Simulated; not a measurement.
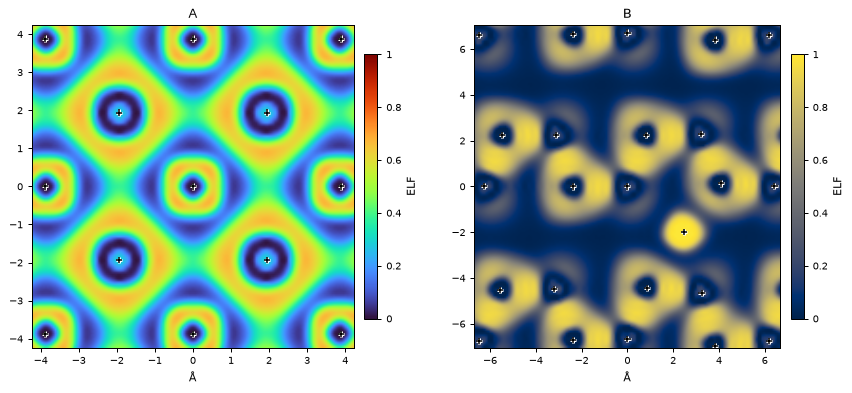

The electron localisation function of 2 systems, each on a plane through atoms (crosses mark nuclei in the plane).

The calculation used DFT PBEsol, scalar-relativistic, plane waves, PAW.

System 1: Ti₃Al₅, the (001) plane of the conventional cell. Space group P4/mmm; a structure from a database of computed crystals, not necessarily the ambient phase; computed without spin polarisation.

System 2: Al₁₆P₁₆H (cell charge −1, with a compensating background) (cell with a defect), the (110) plane of the calculation cell. 

```yaml
crystal:
  lattice:
    - [3.86169, 6.68864, 0.00000]
    - [3.86169, -6.68864, 0.00000]
    - [0.00000, 0.00000, -12.67926]
  atoms:
    - { symbol: Al, position: [0.16752, 0.32802, 0.50507] }
    - { symbol: Al, position: [0.16468, 0.33212, 0.00347] }
    - { symbol: Al, position: [0.16853, 0.83116, 0.50200] }
    - { symbol: Al, position: [0.16943, 0.83026, 0.00870] }
    - { symbol: Al, position: [0.67096, 0.32881, 0.50258] }
    - { symbol: Al, position: [0.66314, 0.33654, 0.99015] }
    - { symbol: Al, position: [0.67159, 0.83211, 0.50504] }
    - { symbol: Al, position: [0.66754, 0.83500, 0.00349] }
    - { symbol: Al, position: [0.33593, 0.66371, 0.25544] }
    - { symbol: Al, position: [0.33883, 0.66068, 0.75544] }
    - { symbol: Al, position: [0.33443, 0.16613, 0.25220] }
    - { symbol: Al, position: [0.28376, 0.13580, 0.74704] }
    - { symbol: Al, position: [0.83357, 0.66528, 0.25220] }
    - { symbol: Al, position: [0.86403, 0.71640, 0.74701] }
    - { symbol: Al, position: [0.83268, 0.16702, 0.25046] }
    - { symbol: Al, position: [0.81978, 0.17992, 0.75761] }
    - { symbol: P, position: [0.16487, 0.32966, 0.31660] }
    - { symbol: P, position: [0.15573, 0.33207, 0.81793] }
    - { symbol: P, position: [0.16830, 0.83140, 0.31415] }
    - { symbol: P, position: [0.17832, 0.82134, 0.82504] }
    - { symbol: P, position: [0.66728, 0.33244, 0.31502] }
    - { symbol: P, position: [0.64816, 0.35174, 0.80437] }
    - { symbol: P, position: [0.67000, 0.83481, 0.31658] }
    - { symbol: P, position: [0.66741, 0.84398, 0.81797] }
    - { symbol: P, position: [0.33621, 0.66343, 0.06991] }
    - { symbol: P, position: [0.33593, 0.66367, 0.56629] }
    - { symbol: P, position: [0.33495, 0.16767, 0.06521] }
    - { symbol: P, position: [0.33847, 0.16375, 0.56194] }
    - { symbol: P, position: [0.83202, 0.66475, 0.06520] }
    - { symbol: P, position: [0.83596, 0.66132, 0.56195] }
    - { symbol: P, position: [0.82925, 0.17045, 0.06326] }
    - { symbol: P, position: [0.83561, 0.16402, 0.56874] }
    - { symbol: H, position: [0.01855, 0.98125, 0.69703] }
```

Question: Match each panel to its system.

Answer: Panel A is system 1, Ti₃Al₅: the plane holds Ti and Al. Ti–Al (2.75 Å): the ELF is about 0.35 at the midpoint. Panel B is system 2, Al₁₆P₁₆H: the plane holds Al, P and H. Al–P (2.32 Å): the ELF peaks at about 0.95 between the atoms; a covalent bond.

Wall times: PBEsol cell relaxation (8 atoms), 32 s on 2 threads of Arm Neoverse V2; PBEsol relaxation (33 atoms), 74 s on 4 threads of Intel Xeon Platinum 8488C (Sapphire Rapids). Launch command of the longer: `dft run input.yaml --threads 4 --pin off --max-ram 8192MiB --backend cpu --events-out ev --progress --plain --runs-dir out`. The times give a sense of scale, and aren't a controlled comparison. The hosts were shared, and the program was a development build.
